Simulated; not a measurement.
Input file:

```
crystal:
  lattice:
    - [3.9969678635, 0.0, 0.0]
    - [-1.9984839317, 3.4614757079, 0.0]
    - [0.0, 0.0, 25.7245268633]
  atoms:
    - { symbol: Ge, position: [0.3333333333, 0.6666666667, 0.2915505517] }
    - { symbol: Ge, position: [0.6666666667, 0.3333333333, 0.3238146691] }
    - { symbol: Ge, position: [0.6666666667, 0.3333333333, 0.4197621448] }
    - { symbol: Ge, position: [0.3333333333, 0.6666666667, 0.4520262622] }
    - { symbol: Ge, position: [0.3333333333, 0.6666666667, 0.5479737378] }
    - { symbol: Ge, position: [0.6666666667, 0.3333333333, 0.5802378552] }
    - { symbol: Ge, position: [0.6666666667, 0.3333333333, 0.6761853309] }
    - { symbol: Ge, position: [0.3333333333, 0.6666666667, 0.7084494483] }
basis:
  ecutwfc: 420
kpoints:
  mp_grid: { grid: [9, 9, 1] }
hamiltonian:
  xc: pbesol
scf:
  occupations: { method: gaussian, width: 0.1 }
output:
  forces: true
  stress: true
  eigenvalues: true
  write_density: true
  write_potential: true
  elf: true
  volumetric_format: npy
efield:
  axis: 3
  dipole_correction: true
  ramp_width: 0.04
```

Launched as:

```sh
dft run input.yaml --threads 1 --pin off --max-ram 2560MiB --backend cpu --events-out ev --progress --plain --runs-dir out
```

All numbers below come from DFT PBEsol, scalar-relativistic, plane waves, PAW.

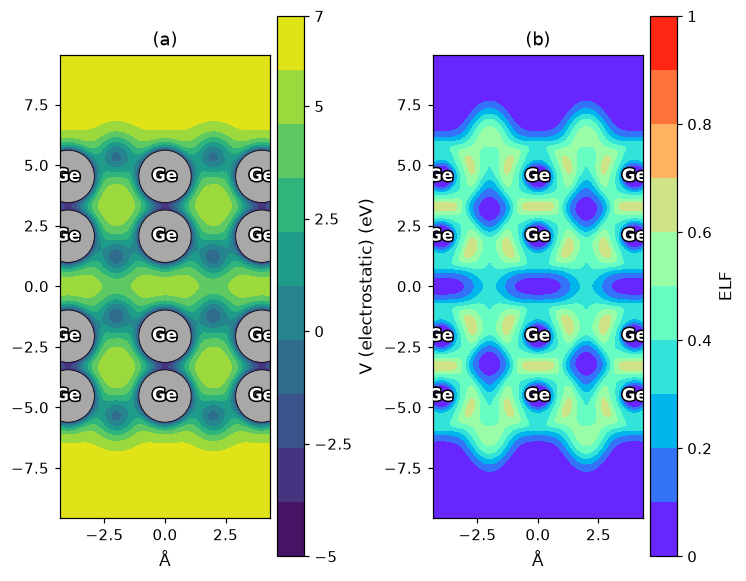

Ge (slab). (a) electrostatic potential (local pseudopotential plus Hartree) felt by an electron; (b) ELF on the (010) plane of the calculation cell, a cut from vacuum to vacuum. Grey discs cover the atomic cores in the potential map.

> Describe what can be read from this map.

The plane passes through Ge nuclei.
Ge–Ge (2.47 Å): the ELF peaks at about 0.70 between the atoms.
Outside the cores the potential energy rises away from the atoms and is highest in the vacuum; its zero is arbitrary.

Cost: the PBEsol single point behind this (8 atoms in its input) needed 61 s (wall time) on one thread of Intel Xeon at 2.5 GHz (Skylake/Cascade Lake), with a peak memory of 0.61 GiB. The host was shared, and the program was a development build.
